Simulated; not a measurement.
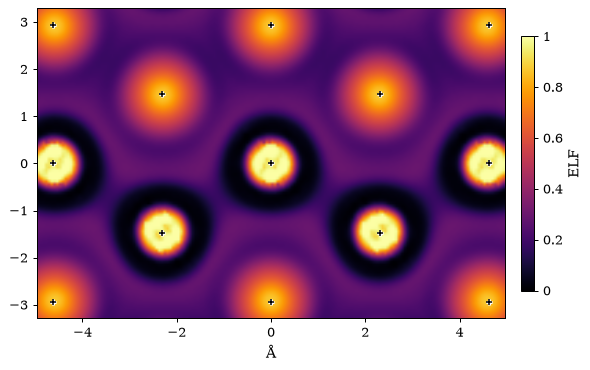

The ELF on a plane through atoms (crosses mark nuclei in the plane).

Level of theory: DFT PBE+D3(BJ), scalar-relativistic, plane waves, PAW.

Candidates:
A. Li₄Ag₄CO (slab), a = 4.40 Å, b = 4.40 Å, c = 23.42 Å, α = 90.00°, β = 90.00°, γ = 96.02°. Not relaxed (largest force component 1.4 eV/Å).
B. LiAg, a = 4.62 Å, b = 4.62 Å, c = 5.88 Å, α = 90.00°, β = 90.00°, γ = 90.00°. Space group I4₁/amd; a structure from a database of computed crystals, not necessarily the ambient phase.

### Which candidate gave the map?

Candidate B: LiAg on the (100) plane of the conventional cell, which holds Li and Ag. Li–Li (2.74 Å): the ELF is about 0.20 at the midpoint (no shared electron pair shows on this line). Li–Ag (2.74 Å): the ELF is about 0.25 at the midpoint: no shared electron pair shows on this line.

Wall time of the runs: PBE+D3(BJ) single point (10 atoms), 93 s; PBE+D3(BJ) cell relaxation (4 atoms), 1.7 min. They ran on one thread of Arm Neoverse V1. This isn't a like-for-like benchmark. The hosts were shared with other jobs. The program was a development build.
